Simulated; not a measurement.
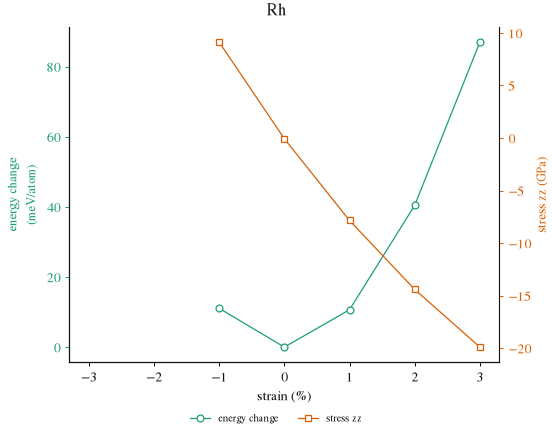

The figure shows the energy change and stress zz against strain for Rh, space group P6_3/mmc (No. 194).

The given structure:
```yaml
crystal:
  lattice:
    - [2.68885, 0.00000, 0.00000]
    - [-1.34442, 2.32861, 0.00000]
    - [0.00000, 0.00000, 8.77740]
  atoms:
    - { symbol: Rh, position: [0.00000, 0.00000, 0.00000] }
    - { symbol: Rh, position: [0.33333, 0.66667, 0.25000] }
    - { symbol: Rh, position: [0.00000, 0.00000, 0.50000] }
    - { symbol: Rh, position: [0.66667, 0.33333, 0.75000] }
```

Method: energy, stress and cell of a relaxed crystal along a series of strains, atoms and what the cell freedom names relaxed within the symmetry; stress is positive in compression; plane waves with PAW datasets, Γ-centred k mesh; energies extrapolated to zero smearing. Level: r2SCAN, no spin polarisation.

```
       setting                          value
   wave cutoff                         500 eV
        k mesh                        24×24×6
   occupations                       Gaussian
smearing width                         0.1 eV
   strain kind                      isotropic
  cell freedom  cell held, all vectors scaled
```

The points at strain −3 % and −2 % are left out of the plot. What values does the calculation give there?

```
strain (%)  energy change (meV/atom)  stress zz (GPa)
        -3                       110            32.50
        -2                        47            19.90
```

Time and hardware: 7 timed runs behind this (r2SCAN single point; inputs of 4 atoms) took 56 s to 2 min of wall time each (median 89 s), on one thread of Intel Xeon Platinum 8259CL (Skylake/Cascade Lake) or Intel Xeon at 2.5 GHz (Skylake/Cascade Lake). Launch command: `dft run input.yaml --threads 1 --pin off --max-ram 2560MiB --backend cpu --events-out ev --progress --plain --runs-dir out`. The hosts were shared with other jobs. The program was a development build.
